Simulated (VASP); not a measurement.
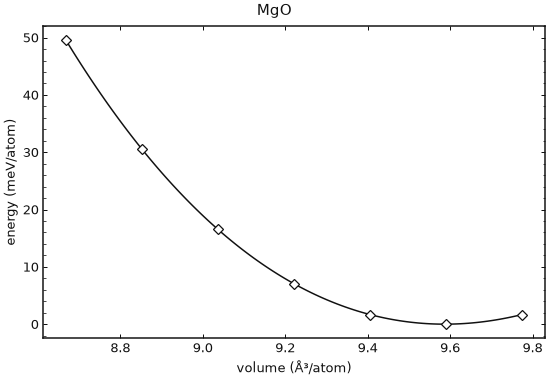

The plot gives the computed energy against volume for MgO, space group Fm-3m (No. 225).

Structure:
```xyz
2
Lattice="0.0000 2.0970 2.0970 2.0970 0.0000 2.0970 2.0970 2.0970 0.0000" Properties=species:S:1:pos:R:3 pbc="T T T"
Mg    0.0000    0.0000    0.0000
O     2.0970    2.0970    2.0970
```

Computed with VASP 6.6.1: plane-wave DFT, no spin polarisation; energies at scaled volumes of the given cell, shape and fractions fixed, counted from the fit's minimum, third-order Birch-Murnaghan fit. Level: PBE.

k mesh 11×11×11; occupations Fermi–Dirac; smearing width 0.05 eV; potentials VASP PAW PBE potentials, recommended; wave cutoff 520 eV.

This calculation gives: equilibrium volume 9.59 Å³/atom and bulk modulus 152 GPa.

Now Mg is replaced by Zr on all its sites, which gives ZrO in the same structure. The second calculation uses k mesh 10×10×10. What happens?

The equilibrium volume rises from 9.59 to 12.17 Å³/atom (+27 %) and the bulk modulus rises from 152 to 197 GPa (+30 %).

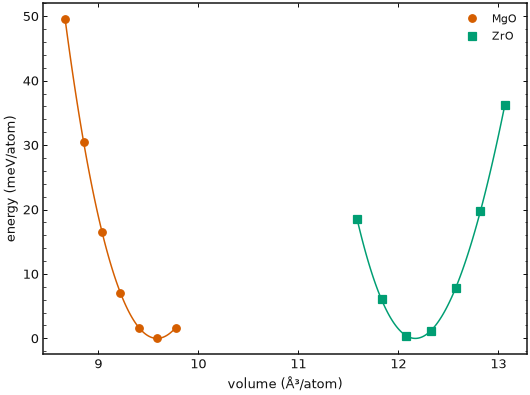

The two results together.

V0 and the bulk modulus come from third-order Birch–Murnaghan fits.

Wall times with 2 atoms in the input: PBE single point (2 runs), 6 to 13 s each; PBE equation of state (13 runs), 7.5 s to 2.1 min each. They ran on one MPI rank of Intel Xeon Platinum 8488C (Sapphire Rapids). Launch command: `mpirun -np 1 vasp_std > vasp.out`. The times give a sense of scale, and aren't a controlled comparison. The hosts were shared, so the times are rough.
